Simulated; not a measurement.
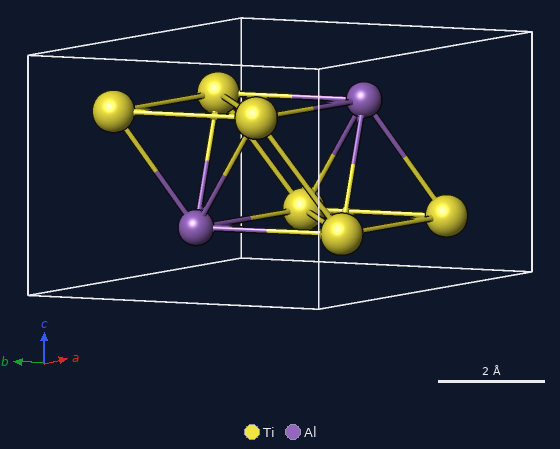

Lattice vibrations of solid Ti3Al, space group P6₃/mmc (No. 194), at the zone centre. A ball-and-stick model of the cell of the calculation, seen from a free direction.

Theory: DFT PBEsol, scalar-relativistic, plane waves, PAW.

Input file:
```yaml
crystal:
  lattice:
    - [5.6877954778, 0.0, 0.0]
    - [-2.8438977389, 4.9257753753, 0.0]
    - [0.0, 0.0, 4.607722049]
  atoms:
    - { symbol: Ti, position: [0.8303111834, 0.1696888166, 0.25] }
    - { symbol: Ti, position: [0.6606223668, 0.8303111834, 0.75] }
    - { symbol: Ti, position: [0.8303111834, 0.6606223668, 0.25] }
    - { symbol: Ti, position: [0.1696888166, 0.8303111834, 0.75] }
    - { symbol: Ti, position: [0.3393776332, 0.1696888166, 0.25] }
    - { symbol: Ti, position: [0.1696888166, 0.3393776332, 0.75] }
    - { symbol: Al, position: [0.3333333333, 0.6666666667, 0.25] }
    - { symbol: Al, position: [0.6666666667, 0.3333333333, 0.75] }
basis:
  ecutwfc: 420
kpoints:
  mp_grid: { grid: [12, 12, 10] }
hamiltonian:
  xc: pbesol
scf:
  occupations: { method: gaussian, width: 0.15 }
output:
  eigenvalues: true
phonons:
  method: fd
  supercell: [1, 1, 1]
  amplitude: 0.02
  eigenvectors: true
  dielectric: false
```

Command:
```bash
dft run input.yaml --threads 2 --pin off --max-ram 5120MiB --backend cpu --events-out ev --progress --plain --runs-dir out
```

### Which optical modes does it have, at what frequencies, and is it stable there?

The calculation's cell holds 8 atoms, so there are 21 optical modes, in 14 levels. The optical modes span 3E₂g + E₁g + 2B₁g + A₂g + E₂u + 2E₁u + A₁g + B₂u + B₁u + A₂u. No level is unstable.

```csv
level,symmetry,frequency (cm⁻¹),activity
1,E₂g,146,Raman-active
2,E₁g,161,Raman-active
3,E₂g,171,Raman-active
4,B₁g,178,silent
5,A₂g,196,silent
6,E₂u,222,silent
7,E₁u,257,infrared-active
8,A₁g,263,Raman-active
9,B₂u,273,silent
10,B₁u,282,silent
11,B₁g,300,silent
12,A₂u,302,infrared-active
13,E₁u,309,infrared-active
14,E₂g,321,Raman-active
```

In this calculation the crystal has no gap, so free carriers would screen its infrared response.

The displacement patterns (one member of each degenerate set), 6 of the levels:

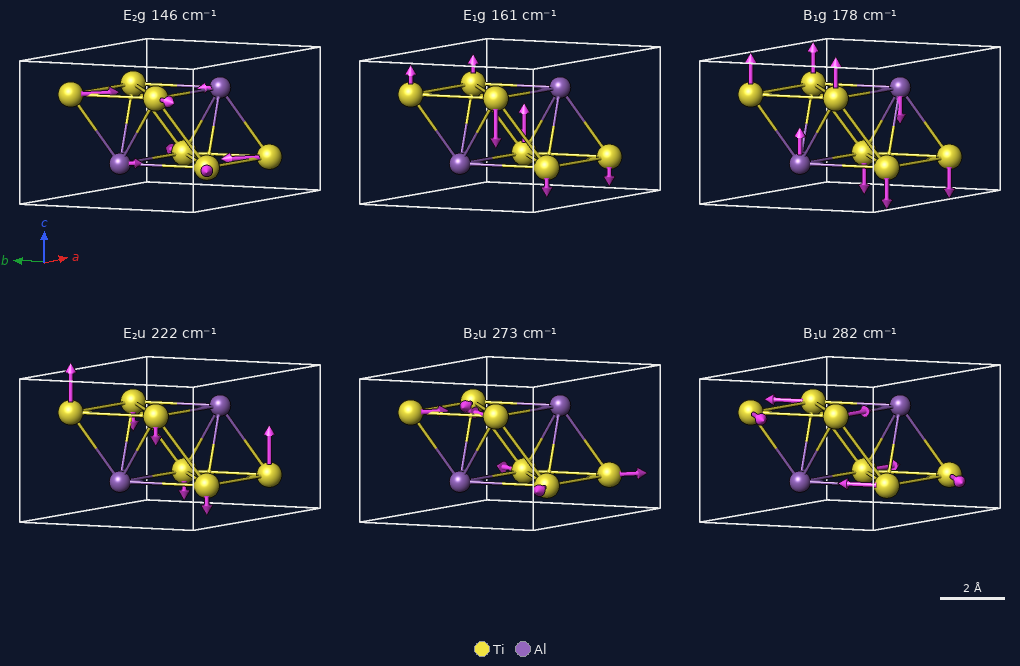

Time and hardware: the PBEsol phonon run behind this took 15 min on 2 threads of Intel Xeon at 2.5 GHz (Skylake/Cascade Lake), with a peak memory of 2.1 GiB. The host was shared, and the program was a development build.
